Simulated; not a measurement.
W14S27Cl: several calculations on one system

### Relaxation

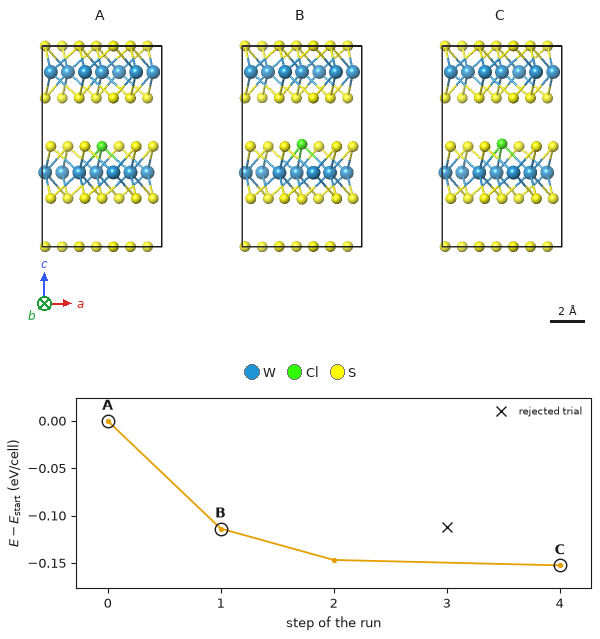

Frames of a relaxation of a defect cell of composition W14S27Cl, marked on the history of the run. Style: ball-and-stick. Shown: the cell of the calculation (origin shifted), along the b axis.

Case: Cl on a S site (f), charge +0, atoms relaxed at the host's cell.

The calculation used DFT PBE+D3(BJ), scalar-relativistic, plane waves, PAW. Set-up: plane-wave cutoff 420 eV; k-point mesh 2 × 2 × 2; occupations gaussian; smearing width 0.01 eV; collinear spin; atoms relaxed in a fixed cell; force threshold 0.025 eV/Å; at most 45 steps.

> What happens along the run?

Over 3 accepted moves (4 points after the start) the energy falls by 0.152 eV per cell of the calculation. Largest force component: 1.7 eV/Å at the start, 0.023 eV/Å at the end. The line search rejected the trial step at point 3 of the run, counted from 0. The largest move is that of the Cl atom, 0.15 Å along +c. Largest moves by element: Cl 0.15 Å, W 0.03 Å, S 0.02 Å. The cell doesn't change. Near-neighbour distances that change, for instance: Cl–W 2.407 → 2.515 Å, W–W 3.154 → 3.123 Å, W–W 3.154 → 3.181 Å, S–W 2.407 → 2.419 Å. Bond angles that change, for instance: W–Cl–W 81.9° → 77.3°, Cl–W–S 81.7° → 84.9°, Cl–W–S 81.9° → 79.6°. The program noted that the starting moments weren't kept. The run took 4.6 min on 4 threads of Arm Neoverse V1 (shared host), peak memory 3.5 GiB. From step 0 to 1: the Cl atom moves most (0.13 Å), energy −0.114 eV per cell of the calculation. From step 1 to 4: an S atom moves most (0.03 Å), energy −38.8 meV per cell of the calculation.

```tsv
step	E − E(0), meV/atom	largest force component, eV/Å	note
0	0.00	1.6663	
1	-2.71	0.3510	
2	-3.49	0.1436	
3	-2.66	0.8276	rejected
4	-3.63	0.0229
```

Limits of the set-up: the k-point mesh is coarse for a cell with partly filled bands; the periodic images lie only 8.3 Å apart, so the values are limited by the cell's size.

### Relaxation

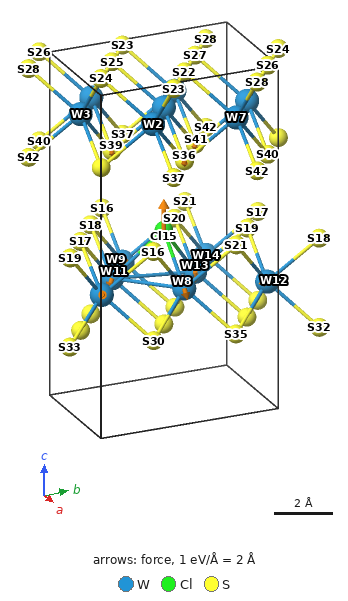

Starting geometry of a defect cell of composition W14S27Cl (cell charge −1) with the computed forces as orange arrows. Style: ball-and-stick. Shown: the cell of the calculation (origin shifted), slightly off an axis.

Case: Cl on a S site (f), charge -1, atoms relaxed at the host's cell.

Computed with an electronic-structure code, DFT PBE+D3(BJ), scalar-relativistic, plane waves, PAW. (plane-wave cutoff 420 eV; k-point mesh 2 × 2 × 2; occupations gaussian; smearing width 0.01 eV; no spin polarisation; atoms relaxed in a fixed cell; force threshold 0.025 eV/Å; at most 45 steps)

Is this structure relaxed? If not, where do the atoms go?

It isn't relaxed: the largest force vector, on the Cl atom, is 0.56 eV/Å. The final displacements follow the starting forces only in part (cosine between the two patterns 0.43). The largest move is that of the Cl atom, 0.16 Å along +c. By element the largest moves are Cl 0.16 Å, S 0.10 Å, W 0.09 Å. The lattice vectors keep their values. Among the contacts that change: W–W 3.140 → 2.994 Å, W–W 3.181 → 3.260 Å, W–W 3.165 → 3.241 Å, Cl–W 2.515 → 2.586 Å. Bond angles that change, for instance: W–Cl–W 77.3° → 70.7°, W–S–W 81.6° → 77.3°, W–S–W 82.3° → 84.7°. After 7 accepted moves (9 points after the start) the energy has fallen by 69.5 meV per cell of the calculation. Largest force component: 0.56 eV/Å at the start, 0.014 eV/Å at the end. The line search rejected the trial step at point 5 of the run, counted from 0. 1 step only repeated the SCF at the same geometry. The run took 3.4 min on 4 threads of Arm Neoverse V1, with other jobs on the host, peak memory 3.2 GiB.

Limits of the set-up: the periodic images lie only 8.3 Å apart, so the values are limited by the cell's size; the cell is charged, on a uniform background, and energies carry no finite-size correction.

### Defect

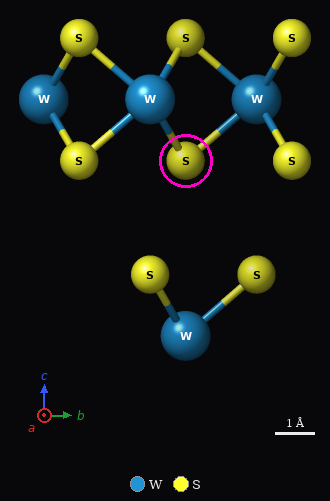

Perfect WS₂. A ball-and-stick model of the atoms within 4.6 Å of one point, in a slice 5.0 Å thick across the line of sight, seen along the a axis.

Level of theory: DFT PBE+D3(BJ), scalar-relativistic, plane waves, PAW. Settings: plane-wave cutoff 420 eV; k-point mesh 2 × 2 × 2; occupations gaussian; smearing width 0.01 eV; no spin polarisation. The cell is small and the k-mesh coarse, so the numbers are rough. A uniform background neutralises the charged cell. The axes drawn are those of the host's conventional cell.

A sulfur atom is replaced by chlorine at the ringed place, in charge state +1. The supercell has 42 sites, and the atoms are relaxed at the host's cell.

Question: Predict the relaxed surroundings of the defect.

Answer: In the host the S atom has 3 W at 2.41 Å; the Cl atom ends with 3 W at 2.46 Å. Of the host's atoms, a sulfur atom moves furthest from its site, by 0.02 Å. The Cl atom itself moves 0.05 Å from where it was put.

The relaxed defect, seen from the same direction:

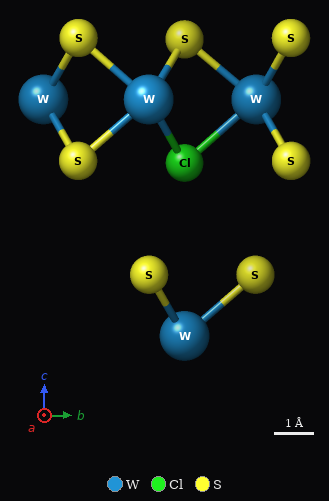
